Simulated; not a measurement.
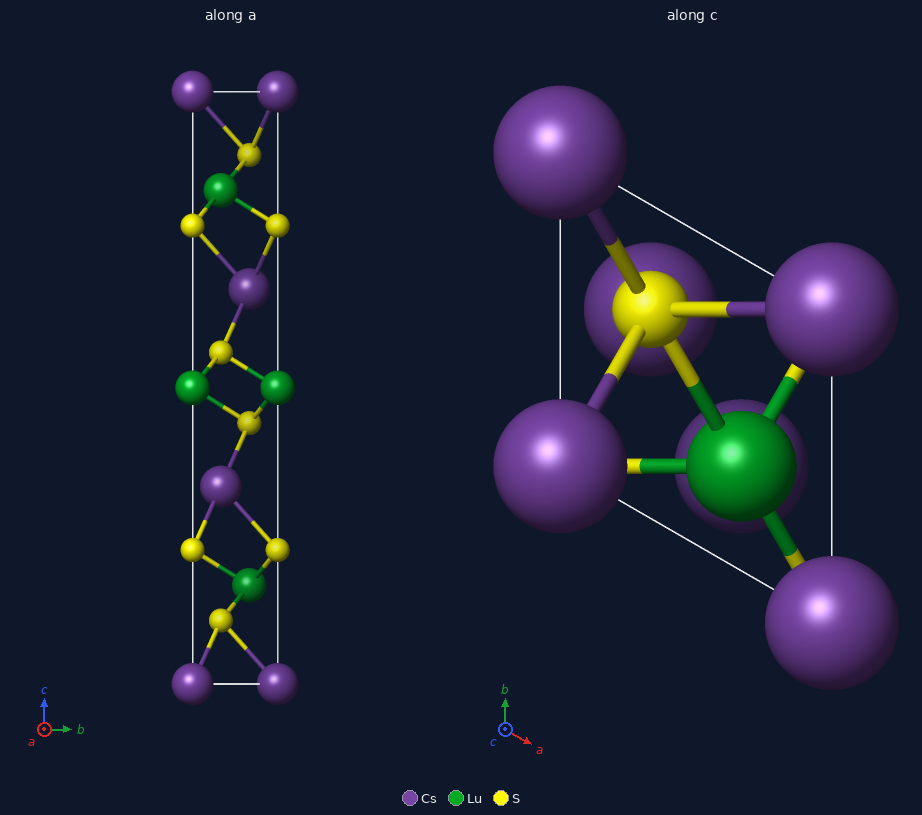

An orthographic ball-and-stick view of the structure, along the a axis and along the c axis. The parallelepiped is the conventional unit cell.

CsLuS2, space group R-3m (No. 166), a = 4.00 Å, b = 4.00 Å, c = 24.10 Å, α = 90.00°, β = 90.00°, γ = 120.00°.

Run with DFT, LDA, plane waves, PAW and these settings: a basis cut at 420 eV, k-points about 0.23 Å⁻¹ apart, no spin polarisation.

> Is the electronic structure metallic or gapped?

A semiconductor at this level, with a gap of 1.83 eV, indirect; the smallest direct gap is 2.48 eV.

> How far is the cell from zero pressure?

The computed pressure is -3.7 GPa (stretched: it would shrink).

The structure comes from a structure listed in the Materials Project. Earlier steps of the study may have refined or changed the cell and positions. An electronic-structure calculation with the program was run on it.

Run time: the LDA single point behind this (4 atoms in its input) needed 17 s of wall time on 2 threads of Arm Neoverse N1, with a peak memory of 0.47 GiB. The host was shared with other jobs. The program was a development build.
